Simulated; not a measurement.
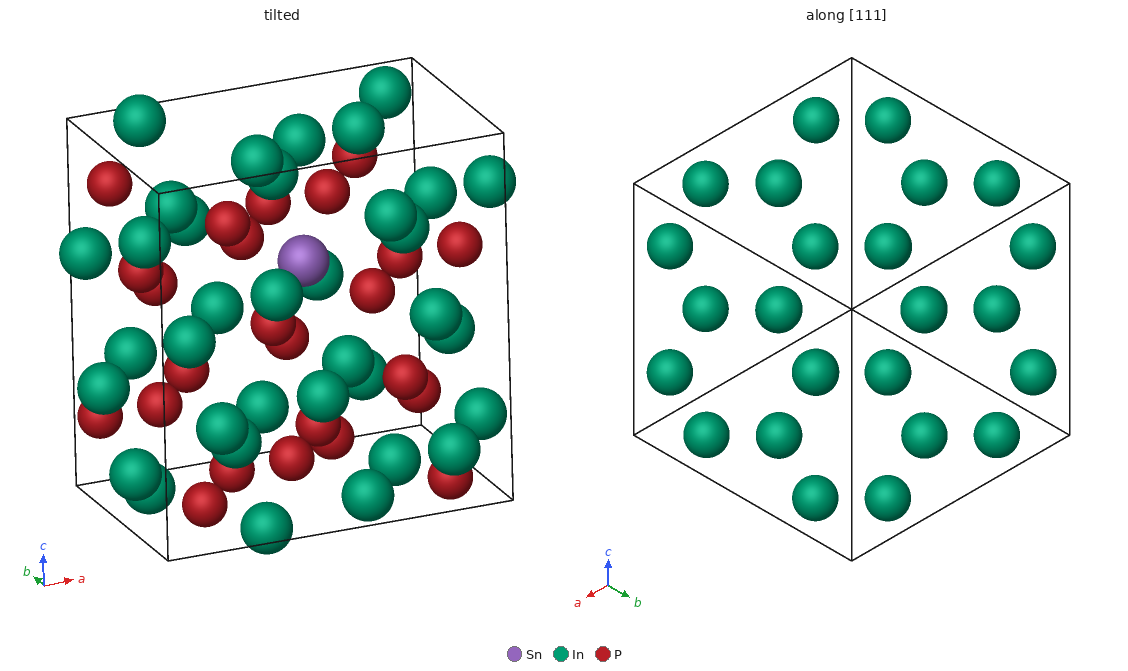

View slightly off an axis and along [111], drawn as a spheres-only model. The lines enclose the simulation cell; boundary atoms appear with their images. Cell: a = 10.884 Å, b = 10.884 Å, c = 10.884 Å, α = 84.04°, β = 84.04°, γ = 84.04°.

Give a description of the structure.

- It has the composition In23SnP24.
- Its lattice is rhombohedral (trigonal R), its space group R3 (No. 146).
- Content of the cell: 23 In, 1 Sn, 24 P (Z = 1).
- Sn is linked to four P in a tetrahedral arrangement at about 2.6 Å. Each In atom has four P in a tetrahedral arrangement at about 2.6 Å around it.

The structure comes from a structure listed in the Materials Project, repeated into a supercell with a point defect put in. The atoms were relaxed in a fixed cell with the program, DFT PBE, scalar-relativistic, plane waves, PAW.

Time and hardware: a run of the PBE relaxation behind this (48 atoms in its input) took 3 min (wall time) on 4 threads of Arm Neoverse V1, with a peak memory of 3.3 GiB. The host was shared, and the program was a development build.
